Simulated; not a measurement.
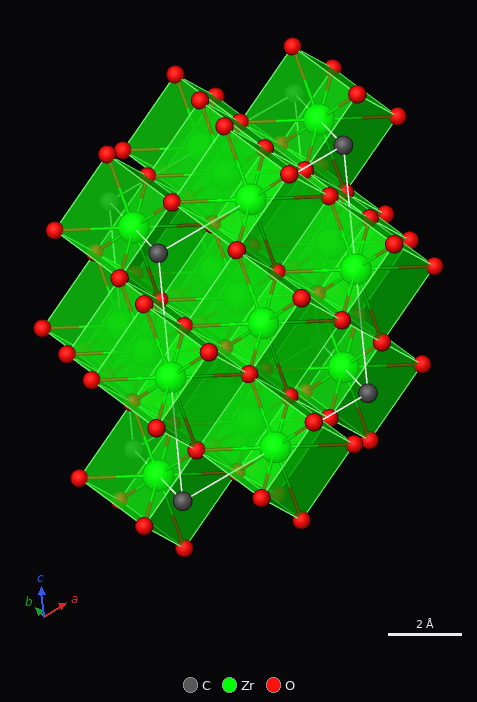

Fig. 1: The structure as given in the input (polyhedral view of the cell of the calculation, seen slightly off an axis; polyhedra are completed across the faces of the cell).

**Field-gradient calculation, with input and output: Zr$_{7}$CO$_{16}$ (part 1 of 2)**

Zr$_{7}$CO$_{16}$ (defect cell, 24 atoms in the cell), computed with DFT, PBE, plane waves, PAW, spin-polarised.

The structure derives from an entry of the Crystallography Open Database. Some settings of this run were made unusual or wrong on purpose.

Input file:
```yaml
crystal:
  lattice:
    - [0.0, 5.07, 5.07]
    - [5.07, 0.0, 5.07]
    - [5.07, 5.07, 0.0]
  atoms:
    - { symbol: C, position: [0.0, 0.0, 0.0] }
    - { symbol: Zr, position: [0.0, 0.0, 0.5] }
    - { symbol: Zr, position: [0.0, 0.5, 0.0] }
    - { symbol: Zr, position: [0.0, 0.5, 0.5] }
    - { symbol: Zr, position: [0.5, 0.0, 0.0] }
    - { symbol: Zr, position: [0.5, 0.0, 0.5] }
    - { symbol: Zr, position: [0.5, 0.5, 0.0] }
    - { symbol: Zr, position: [0.5, 0.5, 0.5] }
    - { symbol: O, position: [0.125, 0.125, 0.125] }
    - { symbol: O, position: [0.125, 0.125, 0.625] }
    - { symbol: O, position: [0.125, 0.625, 0.125] }
    - { symbol: O, position: [0.125, 0.625, 0.625] }
    - { symbol: O, position: [0.625, 0.125, 0.125] }
    - { symbol: O, position: [0.625, 0.125, 0.625] }
    - { symbol: O, position: [0.625, 0.625, 0.125] }
    - { symbol: O, position: [0.625, 0.625, 0.625] }
    - { symbol: O, position: [0.375, 0.375, 0.375] }
    - { symbol: O, position: [0.375, 0.375, 0.875] }
    - { symbol: O, position: [0.375, 0.875, 0.375] }
    - { symbol: O, position: [0.375, 0.875, 0.875] }
    - { symbol: O, position: [0.875, 0.375, 0.375] }
    - { symbol: O, position: [0.875, 0.375, 0.875] }
    - { symbol: O, position: [0.875, 0.875, 0.375] }
    - { symbol: O, position: [0.875, 0.875, 0.875] }
kpoints:
  mp_grid: { grid: [3, 3, 3] }
scf:
  occupations: { method: fermi_dirac, width: 0.01 }
  max_iter: 60
hamiltonian:
  xc: pbe
  pseudopotentials: { kind: paw }
output:
  forces: true
  stress: true
  populations: true
  efg:
    quadrupole_moments_barn: { Zr: -0.176, O: -0.02558 }
    contact_densities: true
magnetization:
  spin_polarized: true
  initial_magnetization: 40
```

Hardware: 1 thread of Intel Xeon (Granite Rapids), 16 GiB of memory available, shared host.

Command:
```bash
dft run input.yaml --threads 1 --pin off --max-ram 3072MiB --backend cpu --events-out ev --progress --plain --runs-dir out
```

The program's output:
```
Zr: output.efg is read without spin–orbit coupling, which moves field gradients at and beside such atoms by some per cent and up to a factor of two; PAW files take it under magnetization.noncollinear and magnetization.spin_orbit
Engine: dft, x86_64-unknown-linux-gnu
Pseudopotentials: kind: paw
Pseudopotential: C, paw, valence charge 4, recommended cutoff 420 eV (normal), C.paw
Pseudopotential: Zr, paw, valence charge 12, recommended cutoff 420 eV (normal), Zr.paw
Pseudopotential: O, paw, valence charge 6, recommended cutoff 420 eV (normal), O.paw
Functional definition: PBE
  parameter kappa = 0.804
  parameter beta = 0.06672455060314922
  exchange = pbe_x(kappa = kappa, mu = beta*pi^2/3)
  correlation = pbe_c(beta = beta)
Crystal: 24 atoms, lattice volume = 260.648 Å³
Basis set: ecut = 420 eV, 5029 PW (Γ), exchange–correlation on 96×96×96 points (8 copies of the dense FFT grid, shifted against one another)
Bands: 136, of which v1, the nominal top of the filled ones, is band 92 counted from 1 (91 counted from 0)
Symmetry: 48 space group operations
Space group: Fm-3m (ITA 225), of the structure as read, at distance tolerance 6.4e-5 Å
Magnetic group: BNS 225.116 (UNI 1618), of the structure as read, at distance tolerance 6.4e-5 Å
k-points: 4 of 27
Non-local potential: C, projectors of the file, l = 0: 2, l = 1: 2, l = 2: 1
Non-local potential: Zr, projectors of the file, l = 0: 3, l = 1: 2, l = 2: 2, l = 3: 2
Non-local potential: O, projectors of the file, l = 0: 2, l = 1: 2, l = 2: 1
PAW form: soft (Blöchl's): semilocal exchange-correlation on the pseudo side does not see the compensation charge
PAW one-centre angular grid: C, 110 points (default); XC on 64 Gauss nodes
PAW one-centre angular grid: Zr, 590 points (default); XC on 64 Gauss nodes
PAW one-centre angular grid: O, 110 points (default); XC on 64 Gauss nodes
Initial density: superposition of atomic densities (chi_scale 0.1, normalization cell, long waves kept (reshape's long-wave potential 0.14 eV rms))
Starting moments: Σ|m| = 40 μB on 24 of 24 sites
Initial wavefunctions: pseudopotential atomic-orbital guess
Functional: x = pbe(κ = 0.804, μ = 0.2195149727645171), c = pbe(β = 0.06672455060314922)
SCF iter   1: F=—  HF=-38532.572744 eV  |F-HF|=—  |Δ(HF+E_count)|=         —  Δρ=1.01e-1 (↑1.01e-1 ↓6.53e-2)  dr2=9.98e1  dr2_m=4.46e0  M=40.000 μB ∫|m|=40.000 μB  β_m=0.30  ethr=3.10e-3  ⟨swp⟩=5.9  Hψ=4128  notcnv=0  defer=41
Mixer restart at iter 1: flushing history
preconditioner: auto → Resta (q_TF=auto, 2.574 Å⁻¹)  ε∞=6.3  [insulator: Δε(μ)=0.053 eV  Ē_g=10.948 eV  σ=0.010 eV  W_gap=0.69  n_scr=64 (ndim 8)  ℏωp=25.2 eV  f_vac=0.000  D(μ)=36.97/eV (n_scr^D=536)  ε∞_Penn≈6.3]
spin=Collinear: Resta preconditioning applied to the charge; magnetization (m = ρ↑ − ρ↓) channel mixes plain (no charge-response kernel on spin).
SCF iter   2: F=—  HF=-38612.280998 eV  |F-HF|=—  |Δ(HF+E_count)|=         —  Δρ=1.38e-1 (↑1.14e-1 ↓1.38e-1)  dr2=1.46e1  dr2_m=3.62e1  M=2.000 μB ∫|m|=3.109 μB  β_m=0.30  ethr=3.10e-3  ⟨swp⟩=2.9  Hψ=2205  notcnv=0  defer=146
Mixer restart at iter 2: flushing history
preconditioner: auto → Kerker (q_TF=auto, 2.574 Å⁻¹)  [metal: Δε(μ)=0.020 eV  Ē_g=17.336 eV  σ=0.010 eV  W_gap=0.45  n_scr=64 (ndim 8)  ℏωp=30.0 eV  f_vac=0.000  D(μ)=13.45/eV (n_scr^D=136)]
spin=Collinear: Kerker preconditioning applied to the charge; magnetization (m = ρ↑ − ρ↓) channel mixes plain (no charge-response kernel on spin).
SCF iter   3: F=—  HF=-38622.482314 eV  |F-HF|=—  |Δ(HF+E_count)|=    1.02e1  Δρ=1.00e-1 (↑7.85e-2 ↓1.00e-1)  dr2=1.01e1  dr2_m=1.79e1  M=2.000 μB ∫|m|=2.838 μB  β_m=0.65  ethr=3.10e-3  ⟨swp⟩=2.0  Hψ=1339  notcnv=0  defer=171
SCF iter   4: F=—  HF=-38638.723760 eV  |F-HF|=—  |Δ(HF+E_count)|=    1.62e1  Δρ=1.22e-2 (↑1.21e-2 ↓1.22e-2)  dr2=1.11e0  dr2_m=7.24e-2  M=1.336 μB ∫|m|=1.628 μB  β_m=0.80  ethr=3.10e-3  ⟨swp⟩=3.0  Hψ=2018  notcnv=0  defer=171
SCF iter   5: F=—  HF=-38638.716531 eV  |F-HF|=—  |Δ(HF+E_count)|=   7.23e-3  Δρ=4.03e-3 (↑3.88e-3 ↓4.03e-3)  dr2=1.51e-1  dr2_m=3.39e-3  M=1.331 μB ∫|m|=1.631 μB  β_m=0.90  ethr=6.02e-4  ⟨swp⟩=2.1  Hψ=1638  notcnv=0  defer=167
SCF iter   6: F=—  HF=-38638.778324 eV  |F-HF|=—  |Δ(HF+E_count)|=   6.18e-2  Δρ=1.29e-3 (↑1.08e-3 ↓1.29e-3)  dr2=1.75e-2  dr2_m=4.59e-4  M=1.309 μB ∫|m|=1.600 μB  β_m=0.95  ethr=8.21e-5  ⟨swp⟩=2.5  Hψ=1837  notcnv=0  defer=166
SCF iter   7: F=—  HF=-38638.792895 eV  |F-HF|=—  |Δ(HF+E_count)|=   1.46e-2  Δρ=5.45e-4 (↑4.67e-4 ↓5.45e-4)  dr2=4.45e-3  dr2_m=1.08e-4  M=1.302 μB ∫|m|=1.583 μB  β_m=0.97  ethr=9.51e-6  ⟨swp⟩=2.0  Hψ=1654  notcnv=0  defer=166
SCF iter   8: F=—  HF=-38638.795739 eV  |F-HF|=—  |Δ(HF+E_count)|=   2.84e-3  Δρ=2.08e-4 (↑2.08e-4 ↓2.07e-4)  dr2=3.77e-4  dr2_m=1.63e-5  M=1.281 μB ∫|m|=1.555 μB  β_m=0.99  ethr=2.42e-6  ⟨swp⟩=2.0  Hψ=1732  notcnv=0  defer=166
SCF iter   9: F=—  HF=-38638.796116 eV  |F-HF|=—  |Δ(HF+E_count)|=   3.76e-4  Δρ=7.86e-5 (↑7.31e-5 ↓7.86e-5)  dr2=4.58e-5  dr2_m=2.37e-6  M=1.280 μB ∫|m|=1.549 μB  β_m=0.99  ethr=2.05e-7  ⟨swp⟩=2.0  Hψ=1634  notcnv=0  defer=166
SCF iter  10: F=—  HF=-38638.794106 eV  |F-HF|=—  |Δ(HF+E_count)|=   2.01e-3  Δρ=2.83e-5 (↑2.83e-5 ↓2.76e-5)  dr2=8.95e-6  dr2_m=1.75e-7  M=1.282 μB ∫|m|=1.548 μB  β_m=1.00  ethr=2.49e-8  ⟨swp⟩=2.0  Hψ=1664  notcnv=0  defer=166
SCF iter  11: F=—  HF=-38638.794111 eV  |F-HF|=—  |Δ(HF+E_count)|=   4.45e-6  Δρ=1.20e-5 (↑1.09e-5 ↓1.20e-5)  dr2=1.92e-6  dr2_m=8.82e-8  M=1.282 μB ∫|m|=1.549 μB  β_m=1.00  ethr=4.86e-9  ⟨swp⟩=2.0  Hψ=1592  notcnv=0  defer=166
SCF iter  12: F=—  HF=-38638.794111 eV  |F-HF|=—  |Δ(HF+E_count)|=   6.30e-7  Δρ=5.61e-6 (↑4.58e-6 ↓5.61e-6)  dr2=5.09e-7  dr2_m=7.57e-9  M=1.282 μB ∫|m|=1.550 μB  β_m=1.00  ethr=1.04e-9  ⟨swp⟩=2.0  Hψ=1454  notcnv=0  defer=166
SCF iter  13: F=—  HF=-38638.794111 eV  |F-HF|=—  |Δ(HF+E_count)|=   1.53e-7  Δρ=3.21e-6 (↑1.90e-6 ↓3.21e-6)  dr2=9.21e-8  dr2_m=5.81e-9  M=1.283 μB ∫|m|=1.550 μB  β_m=1.00  ethr=2.77e-10  ⟨swp⟩=2.0  Hψ=1456  notcnv=0  defer=166
SCF iter  14: F=-38638.794111 eV  HF=-38638.794111 eV  |F-HF|=3.50e-8  |Δ(HF+E_count)|=   2.45e-8  Δρ=2.00e-6 (↑1.55e-6 ↓2.00e-6)  dr2=4.40e-8  dr2_m=2.59e-10  M=1.283 μB ∫|m|=1.550 μB  ethr=5.01e-11  ⟨swp⟩=9.0  Hψ=4650  notcnv=0
SCF 1 converged in 14 iterations: F = -38638.794111 eV  dr2 = 4.40e-8
  greatest PAW one-centre occupation: 0.995 electrons in one spin orbital (limit 2), on the Zr atom at site 5 (counted from 0), in its partial waves of l = 0
```

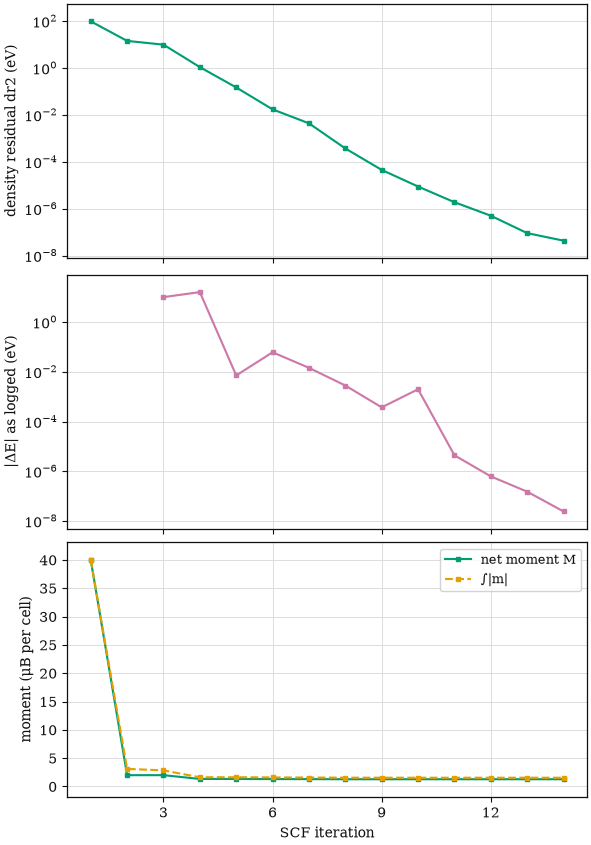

Fig. 2: Convergence of the self-consistent field: density residual dr2, size of the energy change and magnetic moment against the SCF iteration. The residual falls at every step. The net moment goes from 40.0 to 1.3 μB per cell.

```
SCF converged after 14 iterations
Magnetization: 1.2829 μB (92.6415 up, 91.3585 down)
Absolute magnetization: 1.5506 μB (∫|ρ↑−ρ↓|, with the PAW one-centre terms)
Spin contamination: 0.0061 ħ² per cell (⟨S²⟩ above its minimum at these occupations)
Per-site moments (μB) at R_I (Å): [(-0.04405722640598495, 0.9055919394198403), (-0.005908256590099562, 0.9055919394198403), (-0.005908256590099358, 0.9055919394198403), (-0.005908256590099399, 0.9055919394198403), (-0.0059082565900995246, 0.9055919394198403), (-0.005908256590099458, 0.9055919394198403), (-0.005908256590099374, 0.9055919394198403), (0.0018711453738676463, 0.9055919394198403), (0.1291806200086984, 0.9055919394198403), (0.12918062000869854, 0.9055919394198403), (0.12918062000869848, 0.9055919394198403), (0.0388149563067631, 0.9055919394198403), (0.12918062000869845, 0.9055919394198403), (0.03881495630676313, 0.9055919394198403), (0.038814956306763085, 0.9055919394198403), (0.03881495630676305, 0.9055919394198403), (0.038814956306762995, 0.9055919394198403), (0.038814956306763015, 0.9055919394198403), (0.0388149563067631, 0.9055919394198403), (0.1291806200086985, 0.9055919394198403), (0.03881495630676306, 0.9055919394198403), (0.12918062000869843, 0.9055919394198403), (0.1291806200086985, 0.9055919394198403), (0.12918062000869843, 0.9055919394198403)]
Free energy (F): -38638.794111 eV
Harris-Foulkes:  -38638.794111 eV  (|F-HF|=3.50e-8)
Internal energy: -38638.786610 eV  (E = F + TS)
E sigma→0 (E₀):  -38638.790361 eV
Entropy (-TS):   -0.007501 eV (-0.313 meV/atom)
Fermi energy:    10.918069 eV
--- Per-component energies (eV) ---
  E_band       = -530.037411
  E_kinetic    = 5223.171875
  E_local      = -8997.767843  (includes V_loc(G=0)·N_el)
  E_nonlocal   = 1326.529090
  E_hartree    = 2978.038489
  E_xc         = -2371.946888
  E_vxc        = -2917.767541  (∫ρ·V_xc dr)
  E_paw        = -23291.235285  (= ΣΔE_a)
  E_vpaw       = -1120.314209  (= ΣTr[D̂ρ^β])
  E_aug_tail   = 0.039809  (compensation charges beyond the density's cutoff)
  E_ewald      = -13505.615858
  E_smearing   = -0.007501  (= −TS)
  E_closure    = 0.000000  (closes the sum)
  Σ components = -38638.794111   (vs F -38638.794111, Δ=0.00e0)
--- Forces (eV/Å), atoms counted from 1 ---
  atom   1  C     -0.00000000     0.00000000     0.00000000
  atom   2  Zr     0.00000000     0.00000000     0.00000000
  atom   3  Zr     0.00000000    -0.00000000    -0.00000000
  atom   4  Zr     0.00000000    -0.00000000     0.00000000
  atom   5  Zr     0.00000000    -0.00000000     0.00000000
  atom   6  Zr     0.00000000    -0.00000000     0.00000000
  atom   7  Zr     0.00000000     0.00000000     0.00000000
  atom   8  Zr     0.00000000    -0.00000000     0.00000000
  atom   9  O      0.19977562     0.19977562     0.19977562
  atom  10  O     -0.19977562    -0.19977562     0.19977562
  atom  11  O     -0.19977562     0.19977562    -0.19977562
  atom  12  O     -0.04782564     0.04782564     0.04782564
  atom  13  O      0.19977562    -0.19977562    -0.19977562
  atom  14  O      0.04782564    -0.04782564     0.04782564
  atom  15  O      0.04782564     0.04782564    -0.04782564
  atom  16  O     -0.04782564    -0.04782564    -0.04782564
  atom  17  O      0.04782564     0.04782564     0.04782564
  atom  18  O     -0.04782564    -0.04782564     0.04782564
  atom  19  O     -0.04782564     0.04782564    -0.04782564
  atom  20  O     -0.19977562     0.19977562     0.19977562
  atom  21  O      0.04782564    -0.04782564    -0.04782564
  atom  22  O      0.19977562    -0.19977562     0.19977562
  atom  23  O      0.19977562     0.19977562    -0.19977562
  atom  24  O     -0.19977562    -0.19977562    -0.19977562
  max |Σ_I F_I| component: 1.67e-16 eV/Å
--- Stress (GPa, compression-positive) ---
        4.278174       0.000000      -0.000000
        0.000000       4.278174       0.000000
       -0.000000       0.000000       4.278174
  P = ⅓ Tr σ = 4.2782 GPa (42.782 kbar)
```

Of two timed runs behind this (inputs of 24 atoms), the shorter needed 8.4 s of wall time and the longer 24 s, on one thread of Intel Xeon 6975P-C (Granite Rapids). The machines were shared, and the program was a development build.
